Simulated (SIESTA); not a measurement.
**Energy of Ti along an even scaling of the cell**

System: Ti (P6₃/mmc, 2 atoms in the cell).
Method: Kohn-Sham DFT of a periodic cell, PBE, PseudoDojo 0.4 standard, converted to PSML, no spin polarisation (SIESTA 5.4.2).

The 7 runs differ only in the geometry, by an even scaling of the cell at fixed fractional positions. The structure derives from an entry of the Crystallography Open Database.

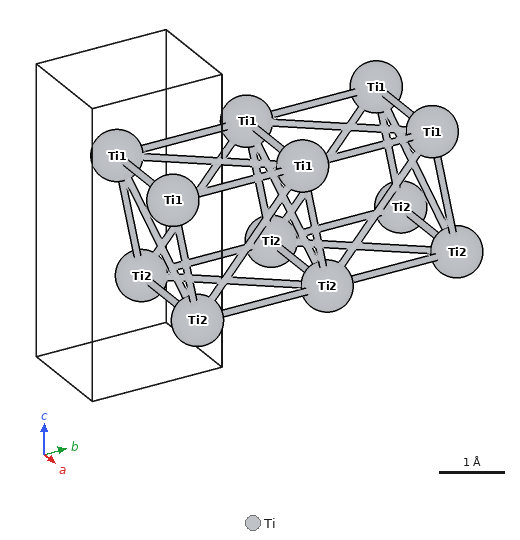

Figure 1. The structure of run 4 (ball-and-stick view of the cell of the calculation, repeated 2 × 3 × 1, seen slightly off an axis; atoms are numbered from 1 in the order of the input). An atom can appear more than once, as a periodic image.

### The input of run 4
```
SystemName                      Titanium
SystemLabel                     Ti
NumberOfSpecies                 1
NumberOfAtoms                   2
%block ChemicalSpeciesLabel
  1  22 Ti
%endblock ChemicalSpeciesLabel

UseStructFile                   true

%block kgrid.MonkhorstPack
   10   0   0  0.0
    0  10   0  0.0
    0   0   6  0.0
%endblock kgrid.MonkhorstPack
XC.Functional                   GGA
XC.Authors                      PBE
PAO.BasisSize                   DZP
PAO.EnergyShift                 0.003 Ry
Mesh.Cutoff                     800 Ry
OccupationFunction              FD
ElectronicTemperature           0.05 eV
MaxSCFIterations                120
SCF.MustConverge                false
SCF.Mixer.Method                Pulay
SCF.Mixer.Weight                0.25
SCF.Mixer.History               8
SCF.DM.Tolerance                5.0e-05
SCF.H.Tolerance                 1.0e-03 eV
WriteForces                     true
Charge.Mulliken                 end
%block PAO.Basis
  Ti 5
  n=3 0 2
    3.144 0.000
  n=4 0 2
    8.756 0.000
  n=3 1 2
    3.568 0.000
  n=4 1 1
    8.756
  n=3 2 2
    6.267 0.000
%endblock PAO.Basis
```

### File Ti.STRUCT_IN of run 4
```
   2.9500000000     0.0000000000     0.0000000000
  -1.4750000000     2.5547749412     0.0000000000
   0.0000000000     0.0000000000     4.6800000000
2
1  22    0.6666666667     0.3333333333     0.7500000000
1  22    0.3333333333     0.6666666667     0.2500000000
```

Command:
```bash
siesta < Ti.fdf > Ti.out 2>&1
```

Run 3 differs from it as follows:
```diff
-   2.9500000000     0.0000000000     0.0000000000
-  -1.4750000000     2.5547749412     0.0000000000
-   0.0000000000     0.0000000000     4.6800000000
+   2.9302007457     0.0000000000     0.0000000000
+  -1.4651003729     2.5376282840     0.0000000000
+   0.0000000000     0.0000000000     4.6485896576
```

### Results, with one run withheld

| run | volume per atom (Å³) | free energy per atom, from the lowest run given (meV) | pressure (GPa) |
| --- | --- | --- | --- |
| 1 | 16.577 | 15.59 | 6.21 |
| 2 | 16.930 | 4.85 | 3.57 |
| 3 | 17.283 | ? | ? |
| 4 | 17.636 | 0.00 | −1.29 |
| 5 | 17.988 | 5.23 | −3.38 |
| 6 | 18.341 | 14.72 | −5.25 |
| 7 | 18.694 | 28.30 | −7.06 |

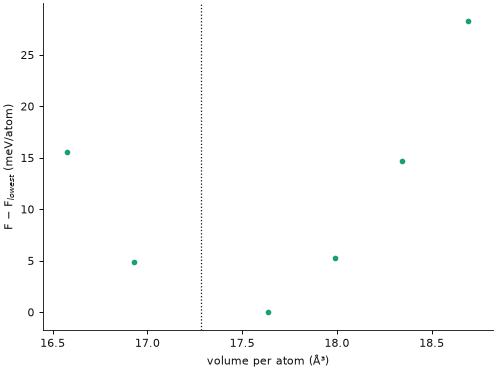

Figure 2. Free energy per atom of the runs given; the dotted line marks run 3.

Estimate the energy of run 3 from the others.

A cubic polynomial in V^(−2/3) (the Birch–Murnaghan form), fitted to the 6 runs given, misses them by at most 0.08 meV per atom. With x = V^(−2/3) − 0.14742 Å⁻², it reads F = 0.33801 − 1627.8 x + 6.3626e+05 x² − 1.284e+06 x³ (meV per atom). At run 3 it gives −0.20 meV per atom, and the run itself gives −0.28. The slope of the fit gives a pressure −dF/dV of 1.04 GPa there, and the run prints 1.08 GPa. The fit has its minimum at 17.439 Å³ per atom, where V d²F/dV² gives 114 GPa. Cell shape and fractional positions are held, so this is the stiffness under even scaling; the relaxed bulk modulus wasn't computed.

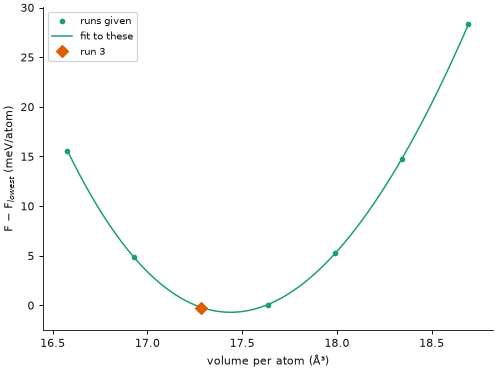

Figure 3. The fit and the withheld run.

### Some lines of the output (run 3)
```
[...]
outcell: Cell volume (Ang**3)        :     34.5658
stepf: Fermi-Dirac step function
siesta: Etot    =     -3228.898423
siesta: FreeEng =     -3228.911961
        iscf     Eharris(eV)        E_KS(eV)     FreeEng(eV)     dDmax    Ef(eV) dHmax(eV)
siesta: E_KS(eV) =            -3229.8952
siesta: E_KS - E_eggbox =     -3229.8952
siesta: Etot    =     -3229.895171
siesta: FreeEng =     -3229.914481
siesta:         Fermi =      -7.080068
siesta: Cell volume =         34.565798 Ang**3
    Orbital volume contribution        =           3.052212 eV
```

Notes: Points of doubt noted for this run: mulliken charges mean little with such far-reaching orbitals. With a small basis of atomic orbitals these values can differ much from converged plane-wave results.

Time and hardware: 7 timed runs behind this (PBE single point; inputs of 2 atoms) took 57 to 69 s of wall time each (median 64 s), on one thread of Arm Neoverse V2. Launch command of the longest: `siesta Ti.fdf > Ti.out 2>&1`. The hosts were shared with other jobs, which can slow a run.
